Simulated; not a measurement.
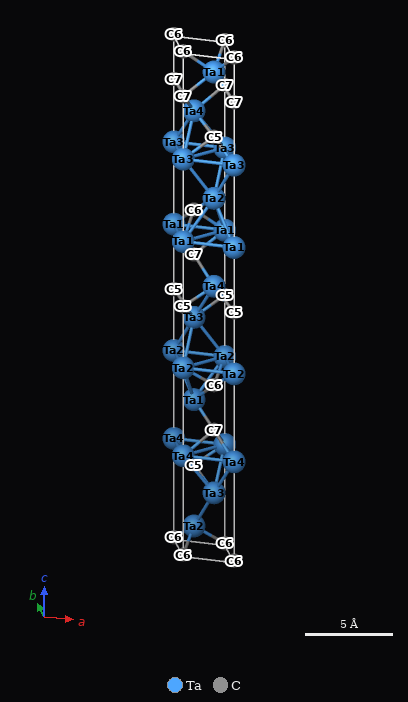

Figure 1. The input geometry (ball-and-stick view of the cell 3 times as large as that of the calculation, set on its symmetry axes, seen at an oblique angle; atoms are numbered from 1 in the order of the input). An atom can appear more than once, as a periodic image.

# Single-point calculation, with input and output: Ta4C3

- system: Ta4C3 (R3m, 7 atoms in the cell)
- method: DFT r2SCAN, scalar-relativistic, plane waves, PAW, no spin polarisation

The structure derives from a Materials Project entry. It belongs to a series of runs on one base structure; here: atom 4 (Ta) moved +0.150 A along Cartesian [0 0 1]. Figures and captions count atoms from 1; the log counts them from 0 in places.

## The program's output
```
basis.fft_grid_basis auto: the FFT boxes are laid along the combinations [[1, -1, 0], [0, 1, 0], [0, -1, 1]] of the cell's own vectors, 3.118, 10.376 and 3.118 Å long. The dense box has 24×80×24 points. Along the cell's own vectors, as sized, it would have 80×80×80, 11.11 times as many. Of the 6 symmetry operations that the crystal satisfies within crystal.symmetry.tolerance (time reversal apart; of a slab, those that keep its plane) the dense box along the cell's own vectors carries 6, and the one as laid loses 4 of those. basis.fft_grid_basis: typed keeps the cell's own vectors: state it where this run's energies or levels are differenced outside the engine with another run's, or held beside a run that keeps those vectors. Those combinations have planes normal to reciprocal vector 3, as the cell's own vectors have. Each planar average written beside output.write_density, output.write_potential has a row for each plane of the box: 24. The volumetric files lie along those combinations, not along the cell's own vectors: a cube or XSF file states them, and fields.json those of NumPy files.
Engine: dft, x86_64-unknown-linux-gnu
Pseudopotentials: kind: paw
Pseudopotential: Ta, paw, valence charge 13, recommended cutoff 500 eV (meta_gga), Ta.paw
Pseudopotential: C, paw, valence charge 4, recommended cutoff 500 eV (meta_gga), C.paw
Functional definition: r2SCAN
  parameter k0 = 0.174
  parameter k1 = 0.065
  parameter a1 = 4.9479
  exchange = r2scan_x(k0 = k0, k1 = k1, a1 = a1)
  correlation = r2scan_c
Crystal: 7 atoms, lattice volume = 86.024 Å³
Basis set: ecut = 500 eV, 2191 PW (Γ), FFT grids on a1−a2, a2, −a2+a3, exchange–correlation on 96×320×96 points (64 copies of the dense FFT grid, shifted against one another)
Bands: 39, of which v1, the nominal top of the filled ones, is band 32 counted from 1 (31 counted from 0)
Symmetry: 6 space group operations
Space group: R3m (ITA 160), of the structure as read, at distance tolerance 4.4e-5 Å
k-points: 189 of 1728 (time reversal used)
Non-local potential: Ta, projectors of the file, l = 0: 3, l = 1: 2, l = 2: 2, l = 3: 1
Non-local potential: C, projectors of the file, l = 0: 2, l = 1: 2, l = 2: 1
PAW form: soft (Blöchl's): semilocal exchange-correlation on the pseudo side does not see the compensation charge
PAW frozen core: Ta, regenerated for the run's functional (the file was generated under x = pbe(κ = 0.804, μ = 0.2195149727645171), c = pbe(β = 0.06672455060314922))
PAW frozen core: C, regenerated for the run's functional (the file was generated under x = pbe(κ = 0.804, μ = 0.2195149727645171), c = pbe(β = 0.06672455060314922))
PAW one-centre angular grid: Ta, 590 points (default); XC on 160 Gauss nodes
PAW one-centre angular grid: C, 302 points (default); XC on 239 of its mesh's 2573 points in the sphere
Initial density: superposition of atomic densities (neutral atoms: chi_scale 0, normalization atom), corrected by the library's trained network
Initial wavefunctions: pseudopotential atomic-orbital guess
Functional: x = r2scan, c = r2scan; τ floored in thin density (d = 2e-4 eV/Å³)
SCF iter   1: F=—  HF=-40536.518702 eV  |F-HF|=—  |Δ(HF+E_count)|=         —  Δρ=1.22e-2  dr2=8.75e-1  dr2_τ=5.02e-1  ethr=1.77e-3  ⟨swp⟩=5.7  Hψ=29575  notcnv=0
preconditioner: auto → Kerker (q_TF=auto, 2.597 Å⁻¹)  [metal: Δε(μ)=0.002 eV  Ē_g=8.034 eV  σ=0.150 eV  W_gap=0.01  n_scr=32 (ndim 8)  ℏωp=22.6 eV  f_vac=0.000  D(μ)=1.60/eV (n_scr^D=4)]
SCF iter   2: F=—  HF=-40536.629880 eV  |F-HF|=—  |Δ(HF+E_count)|=   1.11e-1  Δρ=7.15e-3  dr2=1.91e-1  dr2_τ=5.23e-3  ethr=1.37e-3  ⟨swp⟩=1.0  Hψ=8886  notcnv=0  defer=1
SCF iter   3: F=—  HF=-40536.628845 eV  |F-HF|=—  |Δ(HF+E_count)|=   1.04e-3  Δρ=2.56e-3  dr2=3.27e-2  dr2_τ=1.83e-3  ethr=2.98e-4  ⟨swp⟩=1.5  Hψ=7609  notcnv=0  defer=1
SCF iter   4: F=—  HF=-40536.627190 eV  |F-HF|=—  |Δ(HF+E_count)|=   1.65e-3  Δρ=8.34e-4  dr2=2.80e-3  dr2_τ=2.26e-4  ethr=5.11e-5  ⟨swp⟩=2.0  Hψ=8728  notcnv=0  defer=1
SCF iter   5: F=—  HF=-40536.626999 eV  |F-HF|=—  |Δ(HF+E_count)|=   1.92e-4  Δρ=3.87e-4  dr2=2.00e-4  dr2_τ=7.84e-6  ethr=4.37e-6  ⟨swp⟩=2.0  Hψ=10069  notcnv=0  defer=1
SCF iter   6: F=—  HF=-40536.627023 eV  |F-HF|=—  |Δ(HF+E_count)|=   2.43e-5  Δρ=8.28e-5  dr2=1.65e-5  dr2_τ=1.17e-6  ethr=3.13e-7  ⟨swp⟩=2.3  Hψ=10687  notcnv=0  defer=1
SCF iter   7: F=—  HF=-40536.627025 eV  |F-HF|=—  |Δ(HF+E_count)|=   2.21e-6  Δρ=3.08e-5  dr2=1.59e-6  dr2_τ=2.06e-7  ethr=2.58e-8  ⟨swp⟩=2.0  Hψ=10076  notcnv=0  defer=306
SCF iter   8: F=—  HF=-40536.627025 eV  |F-HF|=—  |Δ(HF+E_count)|=   8.49e-8  Δρ=7.90e-6  dr2=1.56e-7  dr2_τ=1.13e-8  ethr=2.48e-9  ⟨swp⟩=2.0  Hψ=10051  notcnv=0  defer=306
SCF iter   9: F=-40536.627025 eV  HF=-40536.627025 eV  |F-HF|=1.73e-8  |Δ(HF+E_count)|=   1.14e-8  Δρ=3.40e-6  dr2=2.59e-8  dr2_τ=2.08e-9  ethr=1.56e-10  ⟨swp⟩=15.3  Hψ=52858  notcnv=0
SCF 1 converged in 9 iterations: F = -40536.627025 eV  dr2 = 2.59e-8
  greatest PAW one-centre occupation: 0.998 electrons in one spin orbital (limit 2), on the Ta atom at site 0 (counted from 0), in its partial waves of l = 0
```

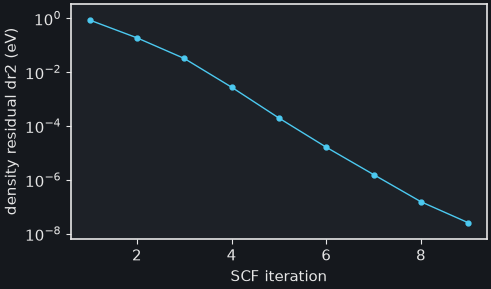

Figure 2. Convergence of the self-consistent field: density residual dr2 against the SCF iteration. The residual falls at every step.

```
SCF converged after 9 iterations
Free energy (F): -40536.627025 eV
Harris-Foulkes:  -40536.627025 eV  (|F-HF|=1.73e-8)
Internal energy: -40536.609649 eV  (E = F + TS)
E sigma→0 (E₀):  -40536.618337 eV
Entropy (-TS):   -0.017376 eV (-2.482 meV/atom)
Fermi energy:    19.028456 eV
--- Per-component energies (eV) ---
  E_band       = -387.239182
  E_kinetic    = 1741.117192
  E_local      = -2391.382759  (includes V_loc(G=0)·N_el)
  E_nonlocal   = 137.146248
  E_hartree    = 831.944737
  E_xc         = -964.728155
  E_vxc        = -1089.751947  (∫ρ·V_xc dr)
  E_paw        = -33994.677215  (= ΣΔE_a)
  E_vpaw       = -502.712430  (= ΣTr[D̂ρ^β])
  E_aug_tail   = 0.000332  (compensation charges beyond the density's cutoff)
  E_vtau       = 54.454316  (kinetic-family band-sum trace: ∫τ·v_τ [+ j·A + Jᵃ·Aᵃ] dr)
  E_ewald      = -5892.930588
  E_core_change = -3.099442  (= ΣΔE_core)
  E_smearing   = -0.017376  (= −TS)
  E_closure    = 0.000000  (closes the sum)
  Σ components = -40536.627025   (vs F -40536.627025, Δ=0.00e0)
--- Forces (eV/Å), atoms counted from 1 ---
  atom   1  Ta     0.00000000     0.00000000     0.56053896
  atom   2  Ta     0.00000000     0.00000000     0.08443364
  atom   3  Ta     0.00000000     0.00000000     0.88955056
  atom   4  Ta     0.00000000    -0.00000000    -3.53181138
  atom   5  C      0.00000000     0.00000000     1.23727389
  atom   6  C      0.00000000    -0.00000000    -0.00172438
  atom   7  C      0.00000000     0.00000000     0.76178712
  max |Σ_I F_I| component: 4.84e-5 eV/Å
--- Stress (GPa, compression-positive) ---
        2.195105       0.000000       0.000000
        0.000000       2.195105      -0.000000
        0.000000      -0.000000       1.201663
  P = ⅓ Tr σ = 1.8640 GPa (18.640 kbar)
--- Band table (eV; the first three rows and the last of 189) ---
  k-point 0: bands = ["-51.4046", "-51.2230", "-51.0340", "-50.6068", "-17.5691", "-17.2846", "-17.0722", "-17.0722", "-16.8937", "-16.8482", "-16.8482", "-16.6611", "-16.6611", "-16.3882", "-16.2529", "-16.2529", "4.1366", "5.1916", "6.9815", "10.8051", "11.9813", "13.9126", "13.9126", "14.7970", "14.7970", "15.6773", "16.2757", "16.6960", "16.6960", "18.5212", "18.5212", "18.5392", "19.9893", "19.9893", "20.0826", "20.4098", "20.4098", "20.8840", "20.8840"]
  k-point 1: bands = ["-51.4019", "-51.2204", "-51.0315", "-50.6044", "-17.5549", "-17.2806", "-17.1194", "-17.0827", "-16.9179", "-16.8597", "-16.8584", "-16.7013", "-16.6697", "-16.3864", "-16.2904", "-16.2615", "4.2987", "5.2922", "7.0129", "10.9964", "12.0201", "13.7755", "13.9823", "14.4755", "14.8459", "15.6628", "16.2625", "16.3999", "16.6101", "18.1836", "18.5998", "18.6782", "19.1471", "19.8529", "19.8569", "20.4761", "20.7920", "21.0677", "21.1254"]
  k-point 2: bands = ["-51.3945", "-51.2133", "-51.0247", "-50.5977", "-17.5173", "-17.2868", "-17.2270", "-17.1114", "-17.0208", "-16.8863", "-16.8629", "-16.7999", "-16.6933", "-16.3997", "-16.3752", "-16.2849", "4.7504", "5.5569", "7.0656", "11.5061", "12.1496", "13.4815", "13.8512", "14.1359", "14.9325", "15.2821", "15.8374", "16.2882", "16.4253", "17.4430", "18.1933", "18.6763", "19.1242", "19.7235", "20.0325", "20.4176", "20.9056", "21.6932", "21.7650"]
  k-point 188: bands = ["-51.4045", "-51.2230", "-51.0340", "-50.6068", "-17.5450", "-17.3362", "-17.0722", "-17.0722", "-16.8528", "-16.8482", "-16.8482", "-16.6610", "-16.6610", "-16.4016", "-16.2529", "-16.2529", "4.2400", "4.9761", "7.1791", "10.4844", "12.3355", "13.9180", "13.9180", "14.7722", "14.7722", "15.1077", "16.7745", "16.7745", "17.1642", "17.9445", "18.5431", "18.5431", "19.6520", "19.6520", "20.1853", "20.1853", "20.2700", "21.3640", "21.3640"]
```

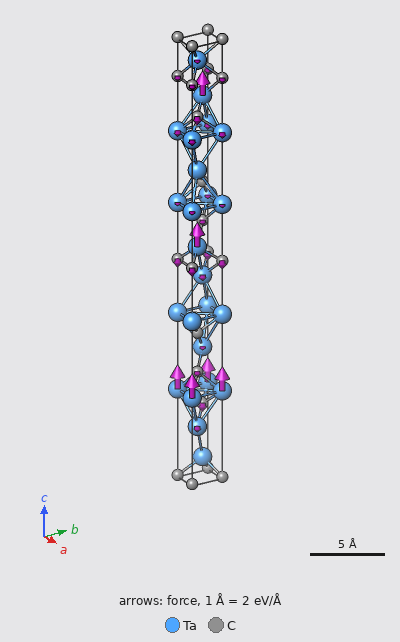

Figure 3. Forces on the atoms as pink arrows (ball-and-stick view of the cell 3 times as large as that of the calculation, set on its symmetry axes, seen slightly off an axis); the smallest are left out. The largest act on Ta4 (3.53 eV/Å); C5 (1.24 eV/Å). Atoms are counted from 1 in the order of the input and aren't labelled in the picture. The geometry is not a stationary point of this energy.

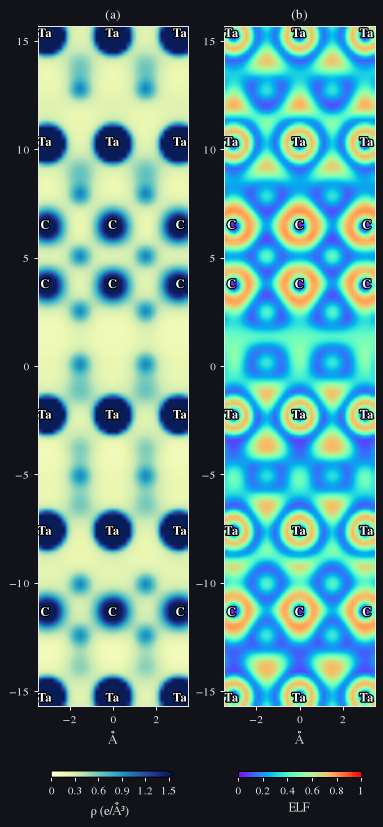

Figure 4. (a) valence electron density; (b) ELF on the (010) plane of the conventional cell. Atoms in the plane: Ta and C. Ta–Ta (3.12 Å): the density is about 0.24 e/Å³ at the midpoint; the ELF is about 0.25 at the midpoint (no localised pair between them). Away from the nuclei the density in this plane falls to 0.12 e/Å³ at its lowest.  The strong features right at Ta lie inside the PAW spheres (semicore, d or f shells) and say nothing about bonding. The fields are those of the smooth PAW valence density.

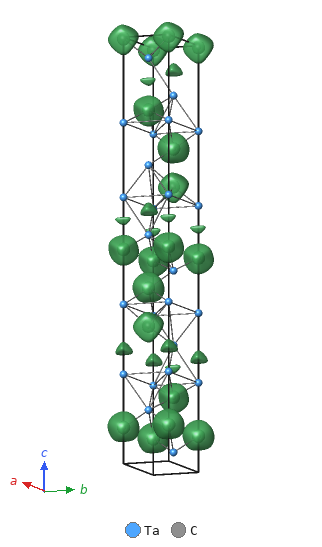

Figure 5. Isosurface of the electron localisation function at 0.6 (green), seen at an oblique angle. Core shells and regions of very low density are left out. Sticks mark near contacts. The outline is the cell set on symmetry axes. Values along some short contacts: Ta–C (2.12 Å): the ELF is about 0.25 at the midpoint (a polar contact without a shared pair, in a metal). Ta–Ta (2.97 Å): the ELF is about 0.25 at the midpoint (no shared electron pair).

This output came from the following input.

## Input
```yaml
crystal:
  lattice:
    - [1.5588995839, 0.9000310946, 10.2185930755]
    - [-1.5588995839, 0.9000310946, 10.2185930755]
    - [0.0, -1.8000621886, 10.2185930756]
  atoms:
    - { symbol: Ta, position: [0.3734425207, 0.3734425207, 0.3734425207] }
    - { symbol: Ta, position: [0.624481764, 0.624481764, 0.624481764] }
    - { symbol: Ta, position: [0.2097724882, 0.2097724882, 0.2097724882] }
    - { symbol: Ta, position: [0.7993239778, 0.7993239778, 0.7993239778] }
    - { symbol: C, position: [0.5023710678, 0.5023710678, 0.5023710678] }
    - { symbol: C, position: [0.9957490512, 0.9957490512, 0.9957490512] }
    - { symbol: C, position: [0.0847521818, 0.0847521818, 0.0847521818] }
basis:
  ecutwfc: 500
kpoints:
  mp_grid: { grid: [12, 12, 12] }
hamiltonian:
  xc: r2scan
scf:
  occupations: { method: gaussian, width: 0.15 }
output:
  forces: true
  stress: true
  eigenvalues: true
  write_density: true
  write_potential: true
  elf: true
  volumetric_format: npy
```

Launch command:
```bash
dft run input.yaml --threads 2 --pin off --max-ram 5120MiB --backend cpu --events-out ev --progress --plain --runs-dir out
```

## Summary

```json
{"quantity": "outcome", "value": "converged"}
{"quantity": "space group (tolerance 0.01 Å)", "value": "R3m (160)"}
{"quantity": "electrons treated", "value": "64"}
{"quantity": "free energy", "value": "−40536.6270 eV"}
{"quantity": "Fermi energy", "value": "19.028 eV"}
{"quantity": "gap on the k-point mesh", "value": "none (metallic)"}
{"quantity": "pressure", "value": "1.86 GPa"}
{"quantity": "largest force (length of the vector)", "value": "3.532 eV/Å"}
{"quantity": "hardware", "value": "2 threads of Intel Xeon @ 2.50GHz (Skylake/Cascade Lake), 32 GiB of memory available, shared host"}
{"quantity": "wall time", "value": "92 s (CPU time 3 min)"}
{"quantity": "peak memory", "value": "0.94 GiB"}
```

## Notes

Spin–orbit coupling is left out, which matters for Ta.
